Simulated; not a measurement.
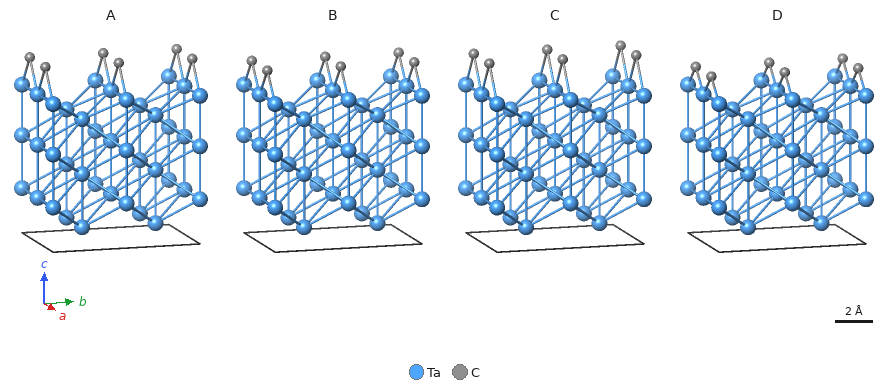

4 geometries from one constrained relaxation of a slab of composition Ta6C (cut from the Fm-3m phase), in shuffled order. A ball-and-stick model of the 2 × 2 repeat of the cell, outlined in the plane, without the vacuum, seen slightly off an axis.

Case: C over the place (2/4, 0/4) of the surface cell, its height relaxed. The slab is the (1 1 0) face of Ta with C on it. 6 atoms are held fixed.

These are results of an electronic-structure code, DFT PBEsol, scalar-relativistic, plane waves, PAW, not measurements. Set-up: plane-wave cutoff 420 eV; k-point mesh 10 × 7 × 1; occupations gaussian; smearing width 0.1 eV; no spin polarisation; dipole correction; atoms relaxed in a fixed cell; force threshold 0.02 eV/Å; at most 25 steps.

Order the frames from highest to lowest energy.

C, A, B, D. They are steps 0, 1, 2, 6, at +2.115 eV per cell of the calculation, +1.421 eV per cell of the calculation, +0.720 eV per cell of the calculation relative to the last. The C atom moves most: 0.72 Å along the normal (−c). Ta stays in place. The lattice vectors keep their values. Near-neighbour distances that change, for instance: C–Ta 2.470 → 1.942 Å. Among the angles between lasting bonds that change: Ta–C–Ta 73.4° → 99.0°. The energy falls by 2.115 eV per cell of the calculation in 5 accepted moves (6 points after the start). The largest force component left free by the constraints goes from 3.5 to 0.012 eV/Å. 1 step only repeated the SCF at the same geometry.

Limits of the set-up: the periodic images lie only 3.0 Å apart, so the values are limited by the cell's size.

Timing: the PBEsol relaxation behind this (7 atoms in its input) took 2.9 min of wall time on 2 threads of Arm Neoverse V2, with a peak memory of 0.67 GiB. The command was `dft run input.yaml --threads 2 --pin off --max-ram 5120MiB --backend cpu --events-out ev --progress --plain --runs-dir out`. The host was shared, and the program was a development build.
